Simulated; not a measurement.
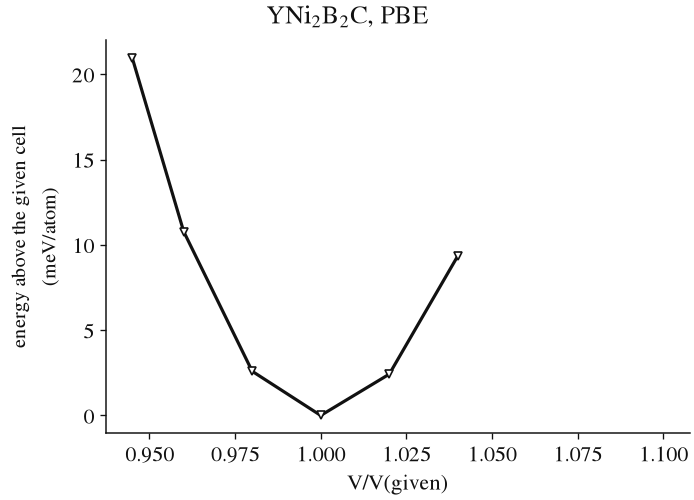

The picture above shows the energy above the given cell against V/V(given) for YNi₂B₂C, space group I4/mmm (No. 139).

Starting cell:
```yaml
crystal:
  lattice:
    - [-1.77103, 1.77103, 5.20825]
    - [1.77103, -1.77103, 5.20825]
    - [1.77103, 1.77103, -5.20825]
  atoms:
    - { symbol: B, position: [0.14360, 0.14360, 0.00000] }
    - { symbol: B, position: [0.85640, 0.85640, 0.00000] }
    - { symbol: C, position: [0.00000, 0.00000, 0.00000] }
    - { symbol: Ni, position: [0.75000, 0.25000, 0.50000] }
    - { symbol: Ni, position: [0.25000, 0.75000, 0.50000] }
    - { symbol: Y, position: [0.50000, 0.50000, 0.00000] }
```

Computed with an electronic-structure code: plane-wave density functional theory, PAW datasets, Gaussian smearing 0.05 eV: equation of state, the given cell scaled in volume with shape and atoms relaxed at each volume; third-order Birch-Murnaghan fit. Level: PBE, collinear spin. The state reached is without moments.

- PAW set: soft_2
- wave cutoff: 420 eV
- k mesh: 12×12×12
- symmetry use: detected

V(given) is 10.89 Å³/atom.

The points at V/V(given) 1.070 and 1.100 are left out of the plot. What values does the calculation give there?

| V/V(given) | energy above the given cell (meV/atom) |
| --- | --- |
| 1.070 | 27.17 |
| 1.100 | 52.67 |

Caveats: not tested for a lower state; in some of the runs the starting moments died away.

Cost: 8 of the runs behind this (inputs of 6 atoms) needed 35 to 52 s of wall time each (median 39 s), on 4 threads of Intel Xeon Platinum 8488C (Sapphire Rapids). Launch command: `dft run input.yaml --threads 4 --pin off --max-ram 7168MiB --backend cpu --events-out ev --progress --plain --runs-dir out`. The hosts were shared, and the program was a development build.
